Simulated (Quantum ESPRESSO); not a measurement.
**Geometry relaxation, with input and output: Ta**

- system: Ta (P-1, 2 atoms in the cell)
- method: Kohn-Sham DFT of a periodic cell, BLYP, GBRV 1.5 PBEsol, no spin polarisation (Quantum ESPRESSO 7.5)

The structure derives from an entry of the Crystallography Open Database.

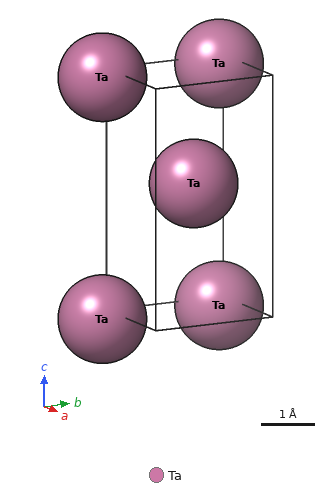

Fig. 1: The input geometry (spheres-only view of the cell of the calculation, seen slightly off an axis).

## Input
```python
import numpy as np
from ase.calculators.espresso import Espresso, EspressoProfile
from ase.io import read

atoms = read('Ta.xyz')

input_data = {
    'control': {'calculation': 'scf', 'prefix': 'pwscf', 'outdir': './tmp', 'tprnfor': True, 'tstress': True, 'disk_io': 'low'},
    'system': {'ecutwfc': 22.0, 'ecutrho': 180.0, 'nbnd': 20, 'input_dft': 'blyp', 'occupations': 'smearing', 'smearing': 'mp', 'degauss': 0.00999582},
    'electrons': {'conv_thr': 1e-05, 'electron_maxstep': 120, 'mixing_beta': 0.5, 'mixing_ndim': 16},
}
pseudopotentials = {'Ta': 'ta_pbesol_v1.uspp.F.UPF'}
profile = EspressoProfile(command='pw.x', pseudo_dir='pseudo')
dft = Espresso(profile=profile, input_data=input_data, pseudopotentials=pseudopotentials, kpts=(6, 6, 3), koffset=(0, 0, 0))
atoms.calc = dft

from ase.optimize import BFGSLineSearch
done = BFGSLineSearch(atoms, trajectory='opt.traj').run(fmax=0.02, steps=30)
print('converged', done)
print(f'energy {atoms.get_potential_energy():.8f} eV')
print('forces (eV/A)')
print(np.round(atoms.get_forces(), 6))
print('stress (eV/A^3, Voigt)')
print(np.round(atoms.get_stress(), 8))
print(f'Fermi level {dft.get_fermi_level():.4f} eV')
```

## File Ta.xyz
```
2
Lattice="-1.6512800000 1.6512800000 1.6512800000 1.6512800000 -1.6512800000 1.6512800000 3.3025600000 3.3025600000 0.0000000000" Properties=species:S:1:pos:R:3 pbc="T T T"
Ta     4.6158761552      1.8125370034      1.6713202313
Ta     1.9892438448      1.4900229966      1.6312397687
```

Run on 1 thread of Intel Xeon (Granite Rapids), 16 GiB of memory available, shared host.

Run as:
```bash
OMP_NUM_THREADS=1 python run.py
```

## Output
```
Step[ FC]          Energy          fmax
BFGSLineSearch:    0[  0]    -3854.847308       2.6227
BFGSLineSearch:    1[  1]    -3855.261104       1.2561
BFGSLineSearch:    2[  3]    -3855.604874       0.2871
BFGSLineSearch:    3[  4]    -3855.619330       0.0448
BFGSLineSearch:    4[  5]    -3855.619756       0.0277
BFGSLineSearch:    5[  7]    -3855.619772       0.0048
converged True
energy -3855.61977151 eV
forces (eV/A)
[[ 0.004339  0.001937 -0.000342]
 [-0.004339 -0.001937  0.000342]]
stress (eV/A^3, Voigt)
[ 9.732930e-02  9.732930e-02  8.314376e-02 -9.200000e-07  9.200000e-07
  1.301950e-03]
Fermi level 19.1891 eV
```

## Trajectory as extended XYZ (Å, eV, eV/Å), 6 frames, from step=0 to step=5
```
2
Lattice="-1.6513 1.6513 1.6513 1.6513 -1.6513 1.6513 3.3026 3.3026 0.0000" Properties=species:S:1:pos:R:3:forces:R:3 step=0 energy=-3854.84731
Ta    4.6159    1.8125    1.6713    2.4971   0.7991  -0.0676
Ta    1.9892    1.4900    1.6312   -2.4971  -0.7991   0.0676
2
Lattice="-1.6513 1.6513 1.6513 1.6513 -1.6513 1.6513 3.3026 3.3026 0.0000" Properties=species:S:1:pos:R:3:forces:R:3 step=1 energy=-3855.26110
Ta    4.8063    1.8735    1.6662    0.2059  -1.2378  -0.0574
Ta    1.7988    1.4291    1.6364   -0.2059   1.2378   0.0574
2
Lattice="-1.6513 1.6513 1.6513 1.6513 -1.6513 1.6513 3.3026 3.3026 0.0000" Properties=species:S:1:pos:R:3:forces:R:3 step=2 energy=-3855.60487
Ta    4.9963    1.6133    1.6483   -0.2435   0.1483   0.0338
Ta    1.6089    1.6893    1.6543    0.2435  -0.1483  -0.0338
2
Lattice="-1.6513 1.6513 1.6513 1.6513 -1.6513 1.6513 3.3026 3.3026 0.0000" Properties=species:S:1:pos:R:3:forces:R:3 step=3 energy=-3855.61933
Ta    4.9473    1.6587    1.6535    0.0248  -0.0315  -0.0201
Ta    1.6579    1.6438    1.6491   -0.0248   0.0315   0.0201
2
Lattice="-1.6513 1.6513 1.6513 1.6513 -1.6513 1.6513 3.3026 3.3026 0.0000" Properties=species:S:1:pos:R:3:forces:R:3 step=4 energy=-3855.61976
Ta    4.9529    1.6524    1.6515   -0.0150  -0.0232  -0.0021
Ta    1.6522    1.6501    1.6510    0.0150   0.0232   0.0021
2
Lattice="-1.6513 1.6513 1.6513 1.6513 -1.6513 1.6513 3.3026 3.3026 0.0000" Properties=species:S:1:pos:R:3:forces:R:3 step=5 energy=-3855.61977
Ta    4.9531    1.6512    1.6513    0.0043   0.0019  -0.0003
Ta    1.6520    1.6514    1.6512   -0.0043  -0.0019   0.0003
```

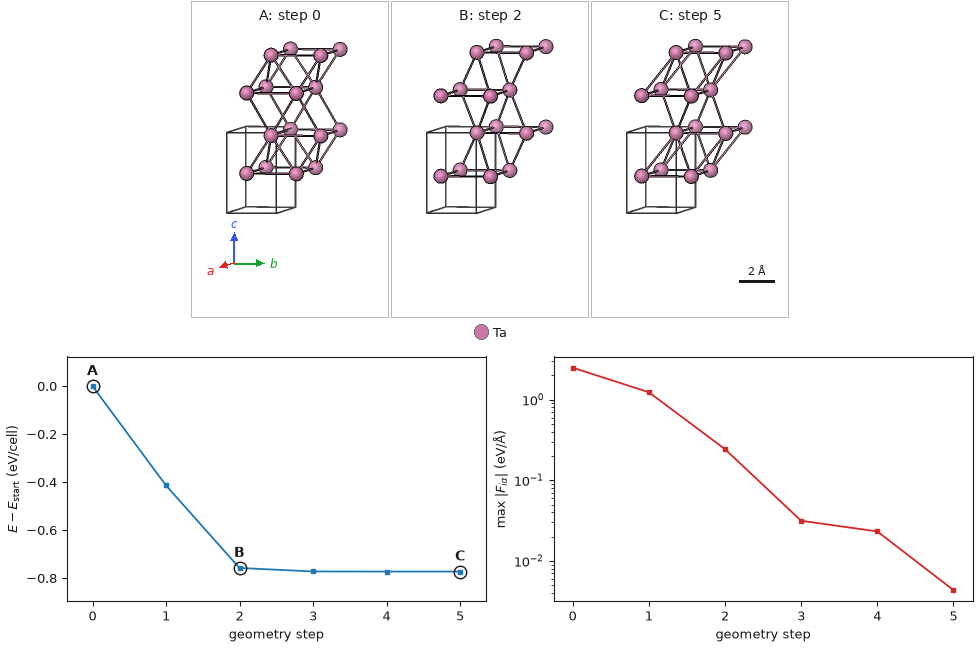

Fig. 2: Frames of the relaxation (ball-and-stick view of the cell of the calculation, repeated 2 × 2 × 2, seen slightly off an axis) above the curves, on which the letters mark them (steps are counted from 0).

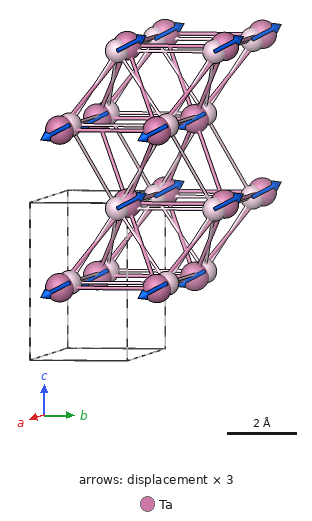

Fig. 3: Start (faint) and end (solid) with the displacements as blue arrows, magnified 3 times (ball-and-stick view of the cell of the calculation, repeated 2 × 2 × 2, seen slightly off an axis). The largest moves, 0.37 Å, are those of Ta1 and Ta2. The cell stays as it was. Among the contacts that change: Ta1–Ta2 2.647 → 3.301 Å. The space group (tolerance 0.01 Å) goes from P-1 (No. 2) to Im-3m (No. 229). The energy falls by 0.772 eV per cell of the calculation in 5 geometry steps. Largest force component: 2.5 eV/Å at the start, 0.0043 eV/Å at the end. (Atoms are counted from 1 in the order of the input.)

## Summary

- outcome: converged
- space group (tolerance 0.01 Å): P-1 (2) → Im-3m (229)
- electrons treated: 26
- free energy: −3855.6201 eV
- Fermi energy: 19.189 eV
- gap on the k-point mesh: none (metallic)
- pressure: −14.84 GPa
- final volume: 36.02 Å³
- largest force (length of the vector) at the end: 0.005 eV/Å
- final cell: a = 2.860 Å, b = 2.860 Å, c = 4.671 Å, α = 90.00°, β = 90.00°, γ = 109.47°
- wall time: 35 s
- peak memory: 0.1 GiB

Settings chosen away from the usual ones: ecut_scale set to 0.5; mixing_ndim set to 16; conv_thr set to 1e-05. The settings depart from the standard set-up of this series, which can bear on the numbers. Further notes kept with the run: potentials made for another functional; SCF correction compared to forces is large; negative rho. Points of doubt noted for this run: coarse mesh; potentials made for another functional. Spin–orbit coupling is left out, which matters for Ta.
